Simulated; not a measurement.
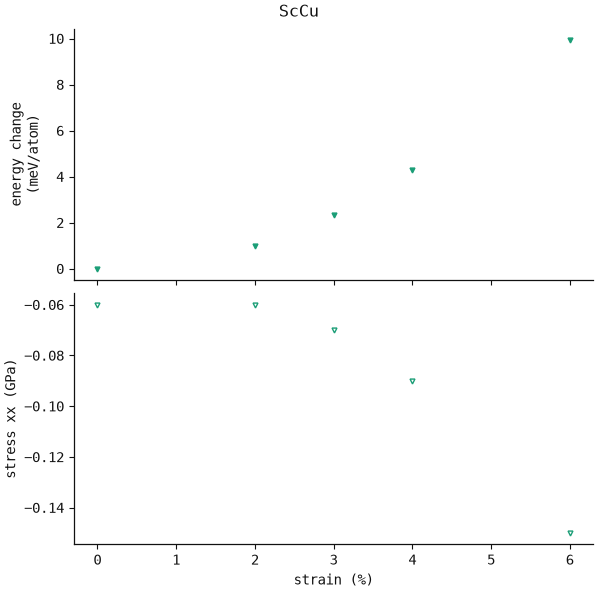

The picture above shows the energy change and stress xx against strain for ScCu, space group Pm-3m (No. 221).

The given structure:
```
CELL_PARAMETERS angstrom
3.23702 0.00000 0.00000
0.00000 3.23702 0.00000
0.00000 0.00000 3.23702
ATOMIC_POSITIONS crystal
Sc 0.50000 0.50000 0.50000
Cu 0.00000 0.00000 0.00000
```

How it was computed, with an electronic-structure code: energy, stress and cell of a relaxed crystal along a series of strains, atoms and what the cell freedom names relaxed within the symmetry; stress is positive in compression; plane waves with PAW datasets, Γ-centred k mesh; energies extrapolated to zero smearing. Level: r2SCAN, no spin polarisation.

- wave cutoff: 500 eV
- k mesh: 16×16×16
- occupations: Gaussian
- smearing width: 0.1 eV
- strain kind: shear ca
- cell freedom: cell held, c moved along a by strain times its height

The point at strain 1 % is left out of the plot. What does the calculation give there?

```
strain (%)  energy change (meV/atom)  stress xx (GPa)
         1                      0.24            -0.06
```

Run times: 6 timed runs behind this (r2SCAN single point; inputs of 2 atoms) needed 10 to 95 s of wall time each (median 70 s), on one thread of Arm Neoverse V2. Launch command: `dft run input.yaml --threads 1 --pin off --max-ram 2560MiB --backend cpu --events-out ev --progress --plain --runs-dir out`. The hosts were shared, and the program was a development build.
